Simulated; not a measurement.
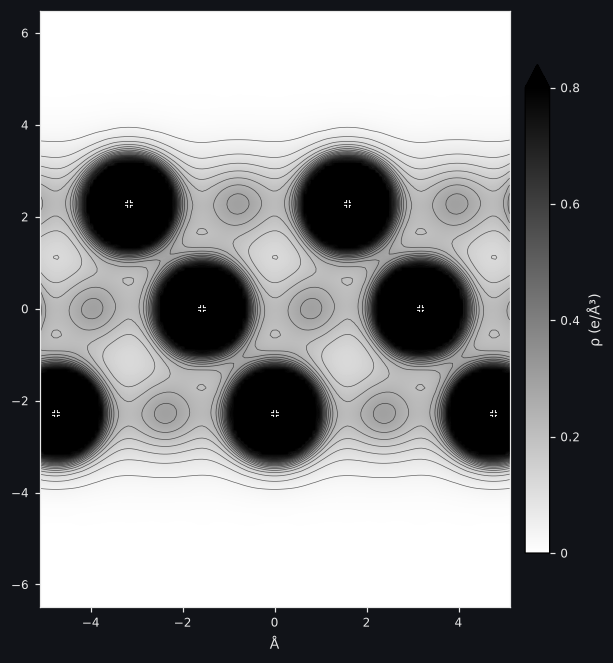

The valence pseudo-density on a plane through atoms (crosses mark nuclei in the plane).

The calculation used DFT PBE+D3(BJ), scalar-relativistic, plane waves, PAW.

Candidates:
A. Pd (slab), a = 5.50 Å, b = 5.50 Å, c = 20.49 Å, α = 90.00°, β = 90.00°, γ = 120.00°. 
B. NiCl₂O₈, a = 4.78 Å, b = 4.78 Å, c = 22.32 Å, α = 90.00°, β = 90.00°, γ = 120.00°. Space group R-3; a structure from a database of computed crystals, not necessarily the ambient phase; spin-polarised.
C. BC₃₀ (cell with a defect), a = 6.61 Å, b = 6.62 Å, c = 6.62 Å, α = 96.28°, β = 96.34°, γ = 96.34°. Spin-polarised.

**Which system is this?**

Candidate A: Pd on the (110) plane of the calculation cell, a cut from vacuum to vacuum, which holds Pd.

Cost: 3 timed runs behind this (inputs of 11 to 31 atoms) needed 23 s to 3.9 min of wall time each, on 2 to 4 threads of Arm Neoverse V1 or Arm Neoverse V2. The hosts were shared, and the program was a development build.
